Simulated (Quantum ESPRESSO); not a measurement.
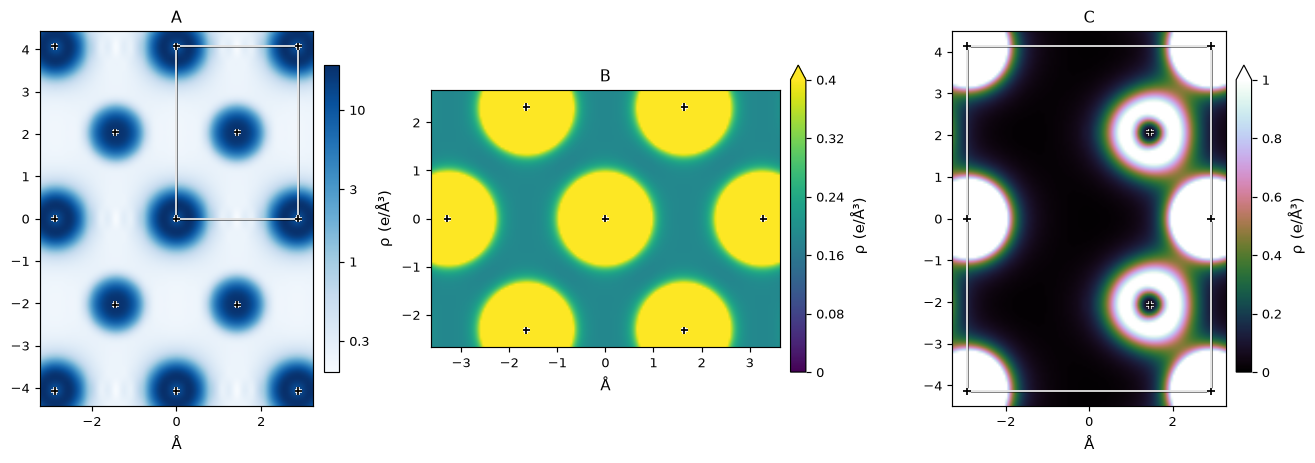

The valence electron density of 3 systems, each on a plane through atoms (crosses mark nuclei in the plane).

These are results of Quantum ESPRESSO 7.5, Kohn-Sham DFT of a periodic cell, r2SCAN, SG15 PBE 1.2, not measurements.

System 1: HgS, the (101) plane of the conventional cell. Space group F-43m.

```
Hg S
1.0
     5.85170    0.00000    0.00000
     0.00000    0.00000   -5.85170
     0.00000    5.85170    0.00000
Hg S
4 4
Direct
  0.50000 0.50000 0.00000
  0.00000 0.50000 0.50000
  0.00000 0.00000 0.00000
  0.50000 0.00000 0.50000
  0.75000 0.75000 0.25000
  0.25000 0.75000 0.75000
  0.25000 0.25000 0.25000
  0.75000 0.25000 0.75000
```

System 2: Ti, the (011) plane of the conventional cell. Space group Im-3m.

```
CELL_PARAMETERS angstrom
3.28200 0.00000 0.00000
0.00000 3.28200 0.00000
0.00000 0.00000 3.28200
ATOMIC_POSITIONS crystal
Ti 0.00000 0.00000 0.00000
Ti 0.50000 0.50000 0.50000
```

System 3: AlNi, the (110) plane of the conventional cell. Space group Pm-3m; spin-polarised, but the moments vanished.

```
Ni Al
1.0
     2.88100    0.00000    0.00000
     0.00000    2.88100    0.00000
     0.00000    0.00000    2.88100
Ni Al
1 1
Direct
  0.50000 0.50000 0.50000
  0.00000 0.00000 0.00000
```

Which map belongs to which system?

Answer. Panel A is system 3, AlNi: the plane holds Ni and Al. Al–Ni (2.50 Å): the density is about 0.29 e/Å³ at the midpoint, with its minimum of 0.26 e/Å³ about 1.0 Å from Al. Panel B is system 2, Ti: the plane holds Ti. Ti–Ti (2.84 Å): the density is about 0.18 e/Å³ at the midpoint. Panel C is system 1, HgS: the plane holds Hg and S. Hg–S (2.53 Å): ρ is about 0.47 e/Å³ halfway.

Run times: 3 timed runs behind this (r2SCAN band structure) took 54 s to 6.8 min of wall time each, on one thread of various AMD EPYC and Arm Neoverse processors. The hosts were shared with other jobs.
